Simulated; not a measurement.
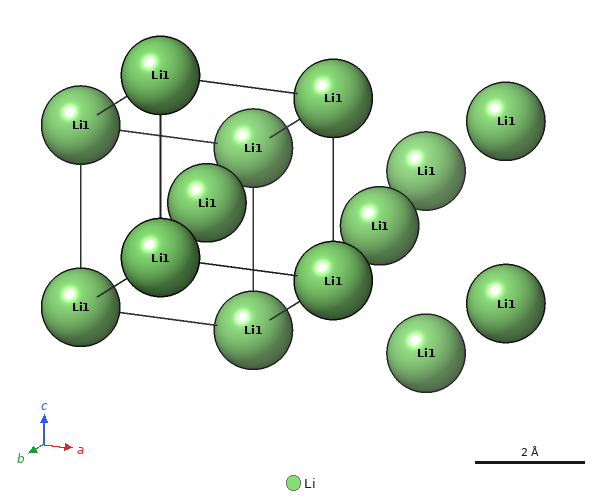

This is a symmetric starting cell of Li. Style: spheres-only. Shown: the conventional cell (2 times the calculation's cell), repeated 2 × 1 × 1 with one cell outlined, from a free direction. Lengths and directions refer to the drawn axes.

Level of theory: DFT PBE, scalar-relativistic, plane waves, PAW. (plane-wave cutoff 420 eV; k-point mesh 14 × 14 × 14; occupations gaussian; smearing width 0.1 eV; no spin polarisation)

Change: The cell is strained by +5.5 % along [1 −1 0], +4.5 % along [3 3 −1], +4.3 % roughly along [0 1 3] (volume +14.9 %), the atoms keeping their fractional coordinates. No relaxation follows. The starting cell wasn't computed here and needn't be at equilibrium, so the pressure needn't be due to the change alone.

### Predict the response.

The pressure is −1.9 GPa (not all of it need come from the change, since the unchanged cell can be under pressure at this level too). All forces vanish by symmetry. Some distances before and after: Li–Li 3.500 → 3.650 to 3.675 Å, Li–Li 3.031 → 3.163 to 3.187 Å. The space group (tolerance 0.01 Å) goes from Im-3m (No. 229) to Fmmm (No. 69).

Drawn alike, the variant:

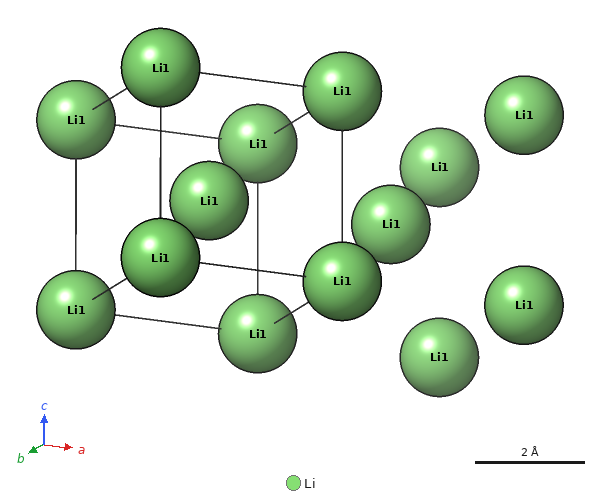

Time and hardware: the PBE single point behind this took 30 s of wall time on one thread (processor not recorded). Launch command: `dft run input.yaml --threads 1 --pin off --max-ram 1331MiB --backend cpu --events-out ev --progress --plain --runs-dir out`. The program was a development build.
